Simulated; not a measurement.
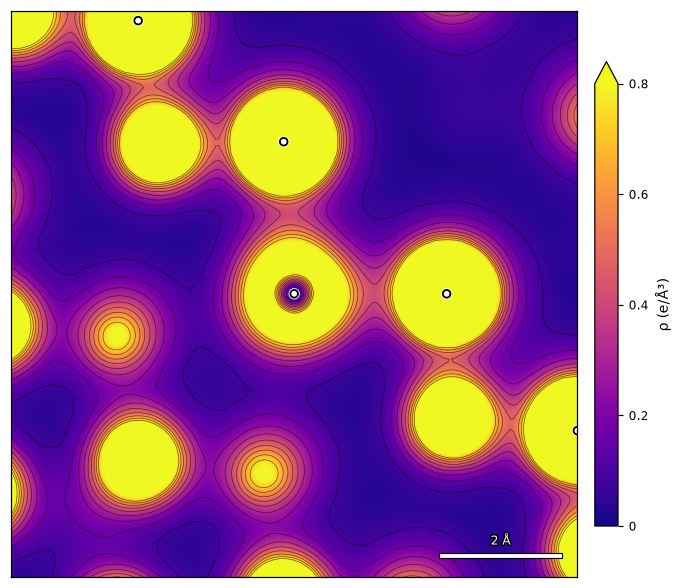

A point defect in SnO, in a 64-site supercell (relaxed): valence pseudo-density, on a plane through the defect site (centre) and two of its neighbours; periodic copies of the defect may show near the edges. Circles mark nuclei.

Host space group Pmn2_1; k mesh 1×1×1 (Γ alone, too coarse to place levels well against the band edges), Gaussian smearing of 0.05 eV; spin-polarised. The host cell comes from a database of computed structures, not from a measurement. The defect started at one place with small seeded moments; other sites and spin states weren't tried.

Level of theory: DFT PBE, scalar-relativistic, plane waves, PAW.

**Which defect is it: an oxygen vacancy, S on an oxygen site or interstitial Li?**

S on an oxygen site: the site holds an atom whose density differs from that of its host twins. Counted by group, the number of valence electrons is unchanged (the map also holds the semicore shells that the PAW files keep).

Run times: 100 s (neutral defect) and 6 s (perfect supercell), on 8 threads of Arm Neoverse V1 (shared host).
